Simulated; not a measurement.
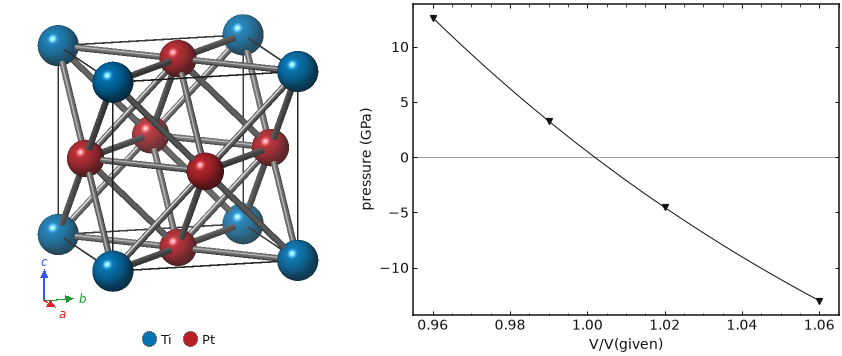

The plot gives the computed pressure against V/V(given) for TiPt₃, space group Pm-3m (No. 221). The conventional cell is drawn beside the plot.

The given structure:
```yaml
crystal:
  lattice:
    - [3.89700, 0.00000, 0.00000]
    - [0.00000, 3.89700, 0.00000]
    - [0.00000, 0.00000, 3.89700]
  atoms:
    - { symbol: Ti, position: [0.00000, 0.00000, 0.00000] }
    - { symbol: Pt, position: [0.00000, 0.50000, 0.50000] }
    - { symbol: Pt, position: [0.50000, 0.00000, 0.50000] }
    - { symbol: Pt, position: [0.50000, 0.50000, 0.00000] }
```

How it was computed, with an electronic-structure code: periodic Kohn-Sham DFT of a crystal at fixed atoms, scaled to the stated factor times the given cell; pressure positive in compression. Level: PBEsol.

```csv
setting,value
method,all-electron PAW
relativity,scalar
k mesh,9×9×9
occupations,Fermi–Dirac
smearing width,0.05 eV
nucleus,Gaussian
```

V(given) is 14.80 Å³/atom.

From this curve and the settings, what does the calculation give for the largest field gradient Vzz at the same points?

The largest field gradient Vzz rises from −7.843 1e21 V/m² at V/V(given) 0.96 to −7.285 1e21 V/m² at 1.06.

| V/V(given) | largest field gradient Vzz (1e21 V/m²) |
| --- | --- |
| 0.96 | −7.843 |
| 0.99 | −7.648 |
| 1.02 | −7.481 |
| 1.06 | −7.285 |

Keep in mind: field gradient without spin-orbit coupling on heavy atoms; no gap: field gradients move with the k mesh; no spin-orbit coupling on heavy atoms.

Timing: 4 timed runs behind this (inputs of 4 atoms) took 19 to 23 s of wall time each, on one thread of Arm Neoverse V2. Launch command: `dft run input.yaml --threads 1 --pin off --max-ram 4096MiB --backend cpu --events-out ev --progress --plain --runs-dir out`. The hosts were shared with other jobs. The program was a development build.
